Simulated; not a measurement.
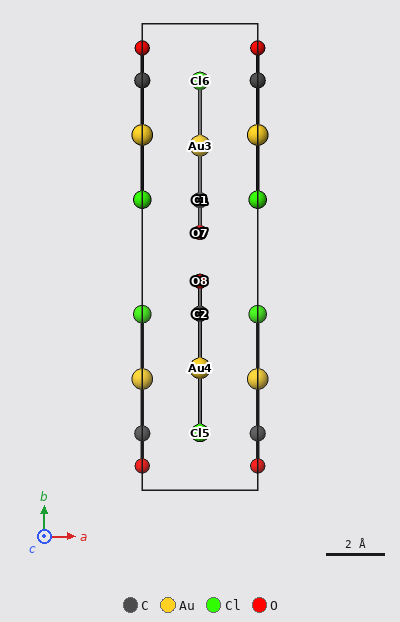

**Figure 1.** The starting structure (ball-and-stick view of the cell 2 times as large as that of the calculation, set on its symmetry axes, along the c axis; atoms are numbered from 1 in the order of the input). Near neighbours in the crystal (not all of them lie inside the picture): C has 1 Au at 1.91 Å and 1 O at 1.14 Å; Au has 1 C at 1.91 Å and 1 Cl at 2.27 Å; Cl has 1 Au at 2.27 Å; O has 1 C at 1.14 Å.

**Run report: AuCClO, geometry relaxation**

AuCClO (8 atoms in the cell), computed with DFT PBE+D3(BJ), scalar-relativistic, plane waves, PAW, no spin polarisation.

The structure derives from a Materials Project entry. Figures and captions count atoms from 1; the log counts them from 0 in places.

### The program's output
```
basis.fft_grid_basis auto: the FFT boxes are laid along the combinations [[1, 1, 0], [0, 1, 0], [0, 0, 1]] of the cell's own vectors, 4.045, 8.419 and 5.276 Å long. The dense box has 30×60×36 points. Along the cell's own vectors, as sized, it would have 60×60×36, 2.00 times as many. Of the 8 symmetry operations that the crystal satisfies within crystal.symmetry.tolerance (time reversal apart; of a slab, those that keep its plane) the dense box along the cell's own vectors carries 8, and the one as laid loses 4 of those. basis.fft_grid_basis: typed keeps the cell's own vectors: state it where this run's energies or levels are differenced outside the engine with another run's, or held beside a run that keeps those vectors. Those combinations have planes normal to reciprocal vector 3, as the cell's own vectors have. Each planar average written beside output.write_density, output.write_potential has a row for each plane of the box: 36. The volumetric files lie along those combinations, not along the cell's own vectors: a cube or XSF file states them, and fields.json those of NumPy files.
Engine: dft, aarch64-unknown-linux-gnu
Pseudopotentials: kind: paw
Pseudopotential: C, paw, valence charge 4, recommended cutoff 420 eV (normal), C.paw
Pseudopotential: Au, paw, valence charge 19, recommended cutoff 420 eV (normal), Au.paw
Pseudopotential: Cl, paw, valence charge 7, recommended cutoff 420 eV (normal), Cl.paw
Pseudopotential: O, paw, valence charge 6, recommended cutoff 420 eV (normal), O.paw
Functional definition: PBE
  parameter kappa = 0.804
  parameter beta = 0.06672455060314922
  exchange = pbe_x(kappa = kappa, mu = beta*pi^2/3)
  correlation = pbe_c(beta = beta)
Crystal: 8 atoms, lattice volume = 174.408 Å³
Basis set: ecut = 420 eV, 3409 PW (Γ), FFT grids on a1+a2, a2, a3, exchange–correlation on 60×120×72 points (8 copies of the dense FFT grid, shifted against one another)
Bands: 44, of which v1, the nominal top of the filled ones, is band 36 counted from 1 (35 counted from 0)
Symmetry: 8 space group operations
Space group: Cmcm (ITA 63), of the structure as read, at distance tolerance 5.6e-5 Å
k-points: 84 of 384
Non-local potential: C, projectors of the file, l = 0: 2, l = 1: 2, l = 2: 1
Non-local potential: Au, projectors of the file, l = 0: 3, l = 1: 2, l = 2: 2, l = 3: 1
Non-local potential: Cl, projectors of the file, l = 0: 2, l = 1: 2, l = 2: 2
Non-local potential: O, projectors of the file, l = 0: 2, l = 1: 2, l = 2: 1
PAW form: soft (Blöchl's): semilocal exchange-correlation on the pseudo side does not see the compensation charge
PAW one-centre angular grid: C, 110 points (default); XC on 64 Gauss nodes
PAW one-centre angular grid: Au, 590 points (default); XC on 64 Gauss nodes
PAW one-centre angular grid: Cl, 110 points (default); XC on 64 Gauss nodes
PAW one-centre angular grid: O, 110 points (default); XC on 64 Gauss nodes
Initial density: superposition of atomic densities (neutral atoms: chi_scale 0, normalization atom), corrected by the library's trained network
Initial wavefunctions: pseudopotential atomic-orbital guess
Functional: x = pbe(κ = 0.804, μ = 0.2195149727645171), c = pbe(β = 0.06672455060314922)
SCF iter   1: F=—  HF=-30094.669437 eV  |F-HF|=—  |Δ(HF+E_count)|=         —  Δρ=6.96e-3  dr2=1.21e-1  ethr=1.77e-3  ⟨swp⟩=7.4  Hψ=15897  notcnv=0  defer=2
preconditioner: auto → Resta (q_TF=auto, 2.354 Å⁻¹)  ε∞=5.5  [insulator: Δε(μ)=2.510 eV  Ē_g=9.515 eV  σ=0.020 eV  W_gap=1.00  n_scr=40 (ndim 8)  ℏωp=20.3 eV  f_vac=0.158  D(μ)=0.00/eV (n_scr^D=0)  ε∞_Penn≈5.5]
SCF iter   2: F=—  HF=-30094.653187 eV  |F-HF|=—  |Δ(HF+E_count)|=   1.63e-2  Δρ=3.64e-3  dr2=1.50e-2  ethr=1.68e-4  ⟨swp⟩=2.2  Hψ=6800  notcnv=0  defer=189
SCF iter   3: F=—  HF=-30094.651703 eV  |F-HF|=—  |Δ(HF+E_count)|=   1.48e-3  Δρ=1.40e-3  dr2=5.27e-3  ethr=2.08e-5  ⟨swp⟩=2.0  Hψ=6342  notcnv=0  defer=189
SCF iter   4: F=—  HF=-30094.651675 eV  |F-HF|=—  |Δ(HF+E_count)|=   2.81e-5  Δρ=4.11e-4  dr2=4.54e-4  ethr=7.31e-6  ⟨swp⟩=2.0  Hψ=5841  notcnv=0  defer=189
SCF iter   5: F=—  HF=-30094.651728 eV  |F-HF|=—  |Δ(HF+E_count)|=   5.28e-5  Δρ=1.90e-4  dr2=1.27e-4  ethr=6.30e-7  ⟨swp⟩=2.7  Hψ=5819  notcnv=0  defer=189
SCF iter   6: F=—  HF=-30094.651747 eV  |F-HF|=—  |Δ(HF+E_count)|=   1.89e-5  Δρ=6.02e-5  dr2=9.66e-6  ethr=1.77e-7  ⟨swp⟩=2.5  Hψ=5452  notcnv=0  defer=189
SCF iter   7: F=—  HF=-30094.651748 eV  |F-HF|=—  |Δ(HF+E_count)|=   6.77e-7  Δρ=1.74e-5  dr2=5.90e-7  ethr=1.34e-8  ⟨swp⟩=2.0  Hψ=5527  notcnv=0  defer=189
SCF iter   8: F=-30094.651749 eV  HF=-30094.651749 eV  |F-HF|=6.36e-8  |Δ(HF+E_count)|=   9.88e-7  Δρ=3.95e-6  dr2=3.73e-8  ethr=1.39e-10  ⟨swp⟩=16.2  Hψ=29538  notcnv=0
SCF 1 converged in 8 iterations: F = -30094.651749 eV  dr2 = 3.73e-8
  greatest PAW one-centre occupation: 1.000 electrons in one spin orbital (limit 2), on the Au atom at site 3 (counted from 0), in its partial waves of l = 0
relax step   1: F+E_penalty+E_count = -30094.65174870 eV  Δ(F+E_penalty+E_count) = +0.000e0 eV  max|allowed force component| = 1.082e-3 eV/Å  Δτ_max = 0.0000 Å  P = -0.007 GPa  Ω = 174.408 Å³  (8 SCF iters, dr2 threshold 1.00e-7 eV, accepted)
Initial density: handed on by an earlier stage of this run
Initial wavefunctions: pseudopotential atomic-orbital guess (no wavefunctions were taken with the density)
iter 1 solved again at ethr=3.19e-7 eV; its pass at ethr=3.10e-3 eV (dr2=2.30e-4 eV) is discarded
SCF iter   1: F=—  HF=-30094.651751 eV  |F-HF|=—  |Δ(HF+E_count)|=         —  Δρ=4.47e-6  dr2=4.34e-8  ethr=3.19e-7  ⟨swp⟩=3.7  Hψ=25998  notcnv=0
eigensolver tolerance schedule: the retry pair's looser diagonalisation over-reported the residual by 5289.64 of it (diagonalisation noise at 1.20 of the residual, at the tolerance the schedule requests for it); recorded, not acted on — ethr = c·dr2/N_el stays at c = 1.0e-1
preconditioner: auto → Resta (q_TF=auto, 2.354 Å⁻¹)  ε∞=5.5  [insulator: Δε(μ)=2.451 eV  Ē_g=9.514 eV  σ=0.020 eV  W_gap=1.00  n_scr=40 (ndim 8)  ℏωp=20.3 eV  f_vac=0.158  D(μ)=0.00/eV (n_scr^D=0)  ε∞_Penn≈5.5]
SCF iter   2: F=—  HF=-30094.651749 eV  |F-HF|=—  |Δ(HF+E_count)|=   2.05e-6  Δρ=2.68e-6  dr2=1.93e-8  ethr=6.03e-11  ⟨swp⟩=3.6  Hψ=9300  notcnv=0
SCF iter   3: F=—  HF=-30094.651749 eV  |F-HF|=—  |Δ(HF+E_count)|=   2.59e-8  Δρ=1.71e-6  dr2=7.41e-9  ethr=2.68e-11  ⟨swp⟩=2.0  Hψ=5389  notcnv=0
SCF iter   4: F=—  HF=-30094.651749 eV  |F-HF|=—  |Δ(HF+E_count)|=   1.17e-8  Δρ=1.47e-6  dr2=2.68e-9  ethr=1.03e-11  ⟨swp⟩=2.0  Hψ=6048  notcnv=0
SCF iter   5: F=—  HF=-30094.651749 eV  |F-HF|=—  |Δ(HF+E_count)|=  3.60e-10  Δρ=4.77e-7  dr2=3.31e-10  ethr=3.73e-12  ⟨swp⟩=2.0  Hψ=4704  notcnv=0
SCF iter   6: F=-30094.651749 eV  HF=-30094.651749 eV  |F-HF|=0.00e0  |Δ(HF+E_count)|=  1.82e-11  Δρ=1.60e-7  dr2=3.63e-11  ethr=1.00e-12  ⟨swp⟩=5.7  Hψ=20080  notcnv=0
SCF 2 converged in 6 iterations: F = -30094.651749 eV  dr2 = 3.63e-11
relax step   2: F+E_penalty+E_count = -30094.65174872 eV  Δ(F+E_penalty+E_count) = -1.063e-8 eV  max|allowed force component| = 1.071e-3 eV/Å  Δτ_max = 0.0000 Å  P = -0.007 GPa  Ω = 174.408 Å³  stress off target by 3.26e-2 GPa  SCF on the basis re-selected at this cell (its energy is not comparable with the rows above)  (6 SCF iters)
```

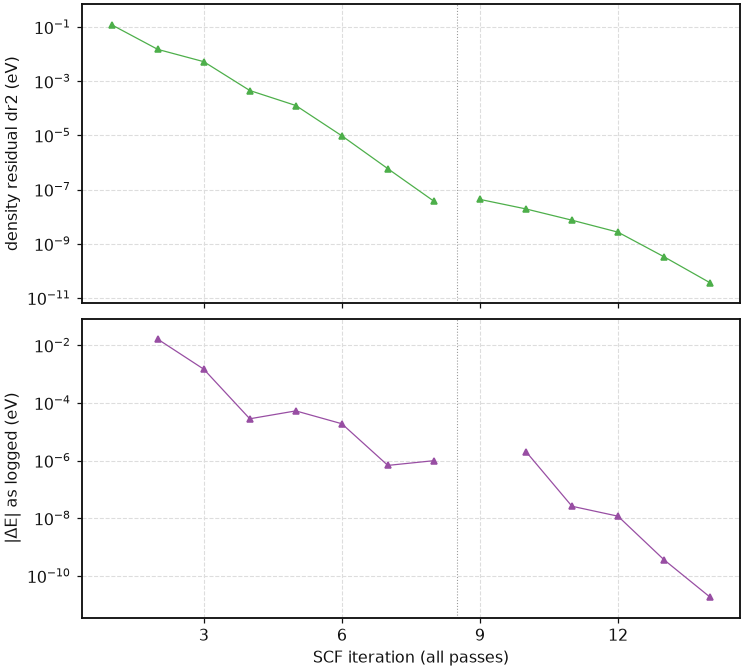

**Figure 2.** Convergence of the self-consistent field: density residual dr2 and size of the energy change against the SCF iteration. The dotted lines part the SCF passes of the relaxation: geometry steps, rejected trials and re-solves on a re-selected basis. The passes take 8 and 6 iterations.

```
basis re-selected at this cell: Δ(F+E_penalty+E_count) = -1.063e-8 eV, ΔP = -0.000 GPa vs the last step (what re-selecting the basis moved, of the pressure what is left beyond the Pulay correction that the steps carried, after the strain that the cell walked since its last selection, with what the two solves' SCF thresholds leave and, on support functions, any second-order correction that the steps lacked; it is no measure of the basis error at this ecutwfc). This SCF's stress stands 3.26e-2 GPa from its target on what of the cell is left free (relax.cell.stress_tol is 5.00e-2 GPa) and its largest allowed force component is 1.07e-3 eV/Å (relax.f_tol is 5.00e-3 eV/Å): within both
SCF converged after 6 iterations
Free energy (F): -30094.651749 eV
Harris-Foulkes:  -30094.651749 eV  (|F-HF|=0.00e0)
Internal energy: -30094.651749 eV  (E = F + TS)
E sigma→0 (E₀):  -30094.651749 eV
Fermi energy:    4.781478 eV
--- Per-component energies (eV) ---
  E_band       = -1181.245974
  E_kinetic    = 2040.950154
  E_local      = -9562.885692  (includes V_loc(G=0)·N_el)
  E_nonlocal   = 356.924546
  E_hartree    = 3935.561815
  E_xc         = -904.243452
  E_vxc        = -1088.157034  (∫ρ·V_xc dr)
  E_paw        = -21244.463240  (= ΣΔE_a)
  E_vpaw       = -799.209005  (= ΣTr[D̂ρ^β])
  E_aug_tail   = 0.007863  (compensation charges beyond the density's cutoff)
  E_ewald      = -4715.143498
  E_disp       = -1.360245  (pairwise vdW)
  E_smearing   = -0.000000  (= −TS)
  E_closure    = -0.000000  (closes the sum)
  Σ components = -30094.651749   (vs F -30094.651749, Δ=0.00e0)
--- Forces (eV/Å), atoms counted from 1 ---
  atom   1  C      0.00000000    -0.00107050     0.00000000
  atom   2  C      0.00000000     0.00107050     0.00000000
  atom   3  Au     0.00000000    -0.00025701     0.00000000
  atom   4  Au     0.00000000     0.00025701     0.00000000
  atom   5  Cl     0.00000000     0.00046915     0.00000000
  atom   6  Cl     0.00000000    -0.00046915     0.00000000
  atom   7  O      0.00000000     0.00074348     0.00000000
  atom   8  O      0.00000000    -0.00074348     0.00000000
  max |Σ_I F_I| component: 1.08e-19 eV/Å
--- Stress (GPa, compression-positive) ---
       -0.032599       0.000000       0.000000
        0.000000      -0.006902       0.000000
        0.000000       0.000000       0.018610
  P = ⅓ Tr σ = -0.0070 GPa (-0.070 kbar)
--- Band table (eV; the first three rows and the last of 84) ---
  k-point 0: bands = ["-101.1599", "-101.1593", "-53.0576", "-53.0557", "-52.3781", "-52.3735", "-52.3632", "-52.3588", "-19.9076", "-19.8691", "-10.4942", "-10.3964", "-5.7807", "-5.7491", "-3.5110", "-3.3288", "-2.7781", "-2.6407", "-2.6188", "-2.4877", "-0.3341", "-0.2941", "-0.0904", "0.1625", "0.1707", "0.1870", "0.2420", "0.3016", "0.3161", "1.3221", "1.8148", "1.9775", "2.5156", "2.6513", "2.8320", "3.5562", "6.4042", "7.2574", "7.2991", "7.3897", "8.2014", "9.3125", "10.4142", "10.6767"]
  k-point 1: bands = ["-101.1599", "-101.1594", "-53.0574", "-53.0558", "-52.3768", "-52.3728", "-52.3639", "-52.3601", "-19.9049", "-19.8716", "-10.4869", "-10.4022", "-5.7868", "-5.7586", "-3.5047", "-3.3503", "-2.7401", "-2.6175", "-2.6070", "-2.4933", "-0.4629", "-0.0862", "-0.0810", "-0.0768", "0.1608", "0.3093", "0.3640", "0.3741", "0.3942", "1.2564", "1.6788", "1.8960", "2.5503", "2.6338", "2.8101", "3.3203", "6.4319", "7.2533", "7.2864", "7.3040", "8.2181", "8.9547", "10.8248", "11.2781"]
  k-point 2: bands = ["-101.1598", "-101.1595", "-53.0571", "-53.0561", "-52.3733", "-52.3709", "-52.3658", "-52.3636", "-19.8976", "-19.8783", "-10.4675", "-10.4187", "-5.7968", "-5.7795", "-3.4837", "-3.3977", "-2.6564", "-2.5797", "-2.5768", "-2.5109", "-0.5494", "-0.3306", "-0.0550", "0.0931", "0.3261", "0.4453", "0.4738", "0.5392", "0.6390", "1.0903", "1.3587", "1.5984", "2.6050", "2.6147", "2.7537", "2.8766", "6.5757", "7.0894", "7.2455", "7.2613", "8.2753", "8.6052", "11.1914", "11.9783"]
  k-point 83: bands = ["-101.1596", "-101.1596", "-53.0566", "-53.0566", "-52.3685", "-52.3685", "-52.3684", "-52.3684", "-19.8878", "-19.8878", "-10.4469", "-10.4469", "-5.7129", "-5.7129", "-3.6536", "-3.6536", "-2.5486", "-2.5486", "-2.5362", "-2.5362", "-0.4134", "-0.4134", "-0.0174", "-0.0174", "0.5955", "0.5955", "0.6931", "0.6931", "0.9831", "0.9831", "1.0664", "1.0664", "2.6207", "2.6207", "2.7424", "2.7424", "6.8696", "6.8696", "7.1563", "7.1563", "8.0001", "8.0001", "12.4132", "12.4132"]
--- Relaxed structure (1 steps of the walk, 1 accepted, 1 SCFs on fresh bases) ---
  F+E_penalty+E_count = -30094.65174872 eV   max|allowed force component| = 1.071e-3 eV/Å   (the final SCF, on the basis selected at the relaxed cell)
  cell:  # Å, volume = 174.4078 Å³
    - [2.0224028152, -8.17223076, 0.0]
    - [2.0224028152, 8.17223076, 0.0]
    - [0.0, 0.0, 5.2762760429]
  atoms:
    - { symbol: C, position: [0.8783114977, 0.12168850229999995, 0.24999999999999997] }
    - { symbol: C, position: [0.12168850229999995, 0.8783114977, 0.7499999999999999] }
    - { symbol: Au, position: [0.7615662488, 0.2384337512, 0.24999999999999997] }
    - { symbol: Au, position: [0.2384337512, 0.7615662488, 0.7499999999999999] }
    - { symbol: Cl, position: [0.3772669430000001, 0.6227330570000001, 0.7499999999999999] }
    - { symbol: Cl, position: [0.6227330570000001, 0.3772669430000001, 0.24999999999999997] }
    - { symbol: O, position: [0.9478691647, 0.052130835299999956, 0.24999999999999997] }
    - { symbol: O, position: [0.052130835299999956, 0.9478691647, 0.7499999999999999] }
```

### Trajectory as extended XYZ (Å, eV, eV/Å), 2 frames, from step=1 to step=2
```
8
Lattice="2.0224 -8.1722 0.0000 2.0224 8.1722 0.0000 0.0000 0.0000 5.2763" Properties=species:S:1:pos:R:3:forces:R:3 step=1 energy=-30094.65175 pressure_GPa=-0.01
C     2.0224   -6.1833    1.3191    0.0000  -0.0011   0.0000
C     2.0224    6.1833    3.9572    0.0000   0.0011   0.0000
Au    2.0224   -4.2752    1.3191    0.0000  -0.0002   0.0000
Au    2.0224    4.2752    3.9572    0.0000   0.0002   0.0000
Cl    2.0224    2.0060    3.9572    0.0000   0.0005   0.0000
Cl    2.0224   -2.0060    1.3191    0.0000  -0.0005   0.0000
O     2.0224   -7.3202    1.3191    0.0000   0.0007   0.0000
O     2.0224    7.3202    3.9572    0.0000  -0.0007   0.0000
8
Lattice="2.0224 -8.1722 0.0000 2.0224 8.1722 0.0000 0.0000 0.0000 5.2763" Properties=species:S:1:pos:R:3:forces:R:3 step=2 energy=-30094.65175 pressure_GPa=-0.01
C     2.0224   -6.1833    1.3191    0.0000  -0.0011   0.0000
C     2.0224    6.1833    3.9572    0.0000   0.0011   0.0000
Au    2.0224   -4.2752    1.3191    0.0000  -0.0003   0.0000
Au    2.0224    4.2752    3.9572    0.0000   0.0003   0.0000
Cl    2.0224    2.0060    3.9572    0.0000   0.0005   0.0000
Cl    2.0224   -2.0060    1.3191    0.0000  -0.0005   0.0000
O     2.0224   -7.3202    1.3191    0.0000   0.0007   0.0000
O     2.0224    7.3202    3.9572    0.0000  -0.0007   0.0000
```

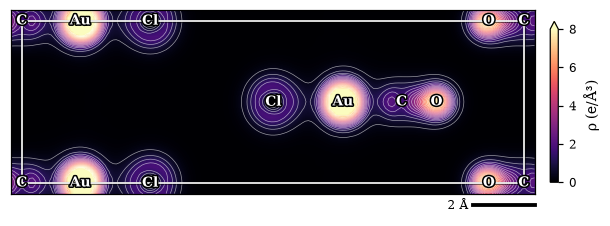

**Figure 3.** Valence pseudo-density on the (100) plane of the conventional cell. The plane passes through C, Au, Cl and O nuclei. C–O (1.14 Å): ρ is about 4.1 e/Å³ halfway. Au–C (1.91 Å): the density is about 1.3 e/Å³ at the midpoint. Au–Cl (2.27 Å): ρ at the midpoint is about 0.76 e/Å³. Away from the nuclei the density in this plane falls to 0.004 e/Å³ at its lowest. Core electrons are frozen (PAW), so the fields are smoothed inside the atomic spheres.

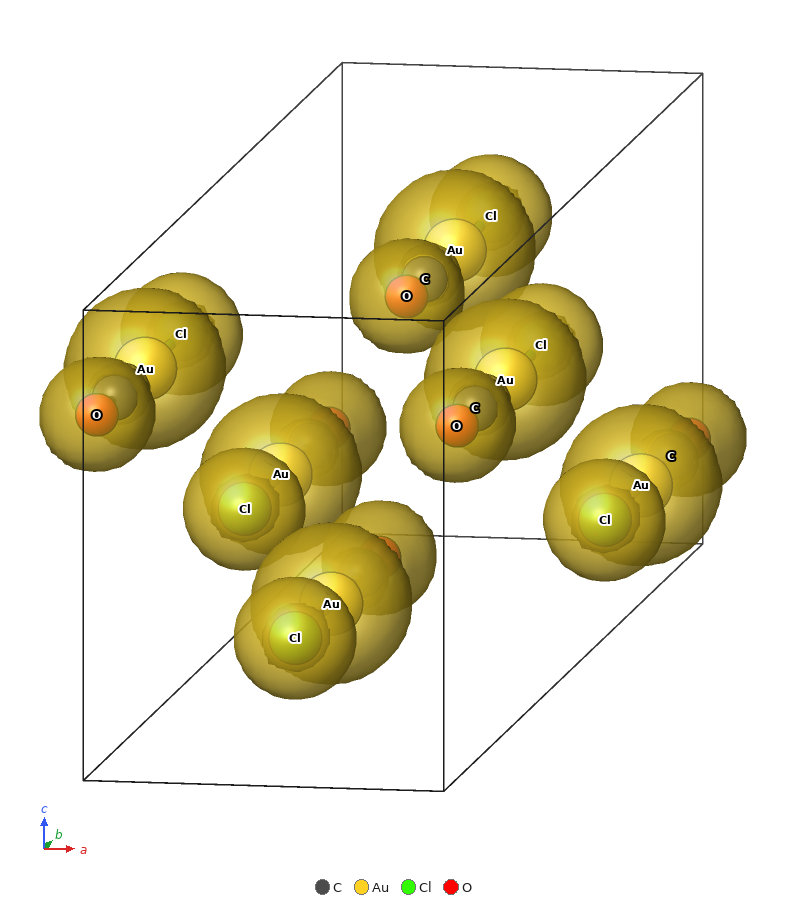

**Figure 4.** Isosurface of the valence pseudo-density at 1.5 e/Å³ (yellow), seen slightly off an axis. Sticks mark near contacts. The outline is the cell set on symmetry axes. At this value the density breaks into separate islands; it holds about 55 % of the electrons treated as valence (semicore included). It is pinched off along the Au–C (1.91 Å) and Au–Cl (2.27 Å) contacts. On the grid the lowest density along these lines, outside the cores, is 3.8 e/Å³ (C–O, 1.14 Å), 1.1 e/Å³ (Au–C, 1.91 Å) and 0.76 e/Å³ (Au–Cl, 2.27 Å).

The run was set up as follows.

### Input
```yaml
crystal:
  lattice:
    - [2.0224028152, -8.17223076, 0.0]
    - [2.0224028152, 8.17223076, 0.0]
    - [0.0, 0.0, 5.2762760429]
  atoms:
    - { symbol: C, position: [0.8783114977, 0.1216885023, 0.25] }
    - { symbol: C, position: [0.1216885023, 0.8783114977, 0.75] }
    - { symbol: Au, position: [0.7615662488, 0.2384337512, 0.25] }
    - { symbol: Au, position: [0.2384337512, 0.7615662488, 0.75] }
    - { symbol: Cl, position: [0.377266943, 0.622733057, 0.75] }
    - { symbol: Cl, position: [0.622733057, 0.377266943, 0.25] }
    - { symbol: O, position: [0.9478691647, 0.0521308353, 0.25] }
    - { symbol: O, position: [0.0521308353, 0.9478691647, 0.75] }
basis:
  ecutwfc: 420
kpoints:
  mp_grid: { grid: [8, 8, 6] }
hamiltonian:
  xc: pbe
  dispersion: d3bj
scf:
  occupations: { method: gaussian, width: 0.02 }
output:
  forces: true
  stress: true
  eigenvalues: true
  write_density: true
  write_potential: true
  elf: true
  volumetric_format: npy
relax:
  adjacent_minimum: "off"
  f_tol: 0.005
  max_steps: 80
  cell: { stress_tol: 0.05 }
```

Run as:
```bash
dft run input.yaml --threads 4 --pin off --max-ram 9216MiB --backend cpu --events-out ev --progress --plain --runs-dir out
```

### Summary

| quantity | value |
| --- | --- |
| outcome | converged |
| space group (tolerance 0.01 Å) | Cmcm (63) |
| electrons treated | 72 |
| free energy | −30094.6517 eV |
| Fermi energy | 4.781 eV |
| gap on the k-point mesh | 2.45 eV |
| pressure | −0.01 GPa |
| final volume | 174.41 Å³ |
| largest force (length of the vector) at the end | 0.001 eV/Å |
| final cell | a = 8.419 Å, b = 8.419 Å, c = 5.276 Å, α = 90.00°, β = 90.00°, γ = 152.20° |
| hardware | 4 threads of Arm Neoverse V2, 24 GiB of memory available, shared host |
| wall time | 21 s (CPU time 81 s) |
| peak memory | 0.83 GiB |

Spin–orbit coupling is left out, which matters for Au.
